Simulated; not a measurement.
SrTl

Input file:

```
crystal:
  lattice:
    - [4.1456367699, 0.0, 0.0]
    - [0.0, 4.1456367699, 0.0]
    - [0.0, 0.0, 3.8139858283]
  atoms:
    - { symbol: Sr, position: [0.0, 0.0, 0.0] }
    - { symbol: Tl, position: [0.5, 0.5, 0.5] }
basis:
  ecutwfc: 500
kpoints:
  mp_grid: { grid: [14, 14, 14] }
hamiltonian:
  xc: r2scan
scf:
  occupations: { method: gaussian, width: 0.15 }
output:
  forces: true
  stress: true
  eigenvalues: true
  write_density: true
  write_potential: true
  elf: true
  volumetric_format: npy
```

Run with:

```sh
dft run input.yaml --threads 1 --pin off --max-ram 2560MiB --backend cpu --events-out ev --progress --plain --runs-dir out
```

Below, planes, directions and counts refer to the conventional cell (a = 4.15 Å, b = 4.15 Å, c = 3.81 Å, α = 90.00°, β = 90.00°, γ = 90.00°).

Space group P4/mmm; computed without spin polarisation.

Theory: DFT r2SCAN, scalar-relativistic, plane waves, PAW.

> What can the converged valence pseudo-density and electron localisation function tell about the bonding?

Sr–Tl (3.50 Å): ρ is about 0.1 e/Å³ halfway; the ELF is about 0.20 at the midpoint and 0.05 at its lowest between the atoms; no shared electron pair shows on this line.

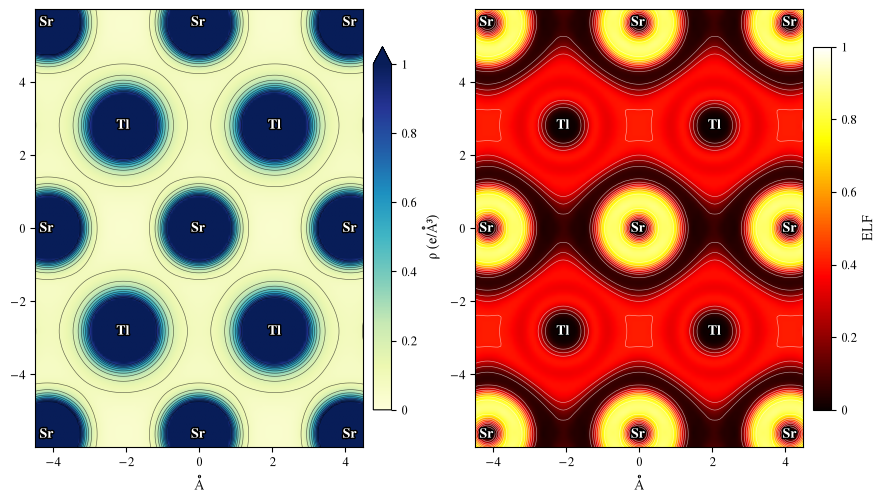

Computed valence pseudo-density and electron localisation function on the (011) plane of the conventional cell, in this order. 

The density is the valence pseudo-density of a PAW calculation; it isn't the true density close to the nuclei.

Timing: the r2SCAN single point behind this (2 atoms in its input) needed 90 s of wall time on one thread of Arm Neoverse N1, with a peak memory of 0.68 GiB. The host was shared, and the program was a development build.
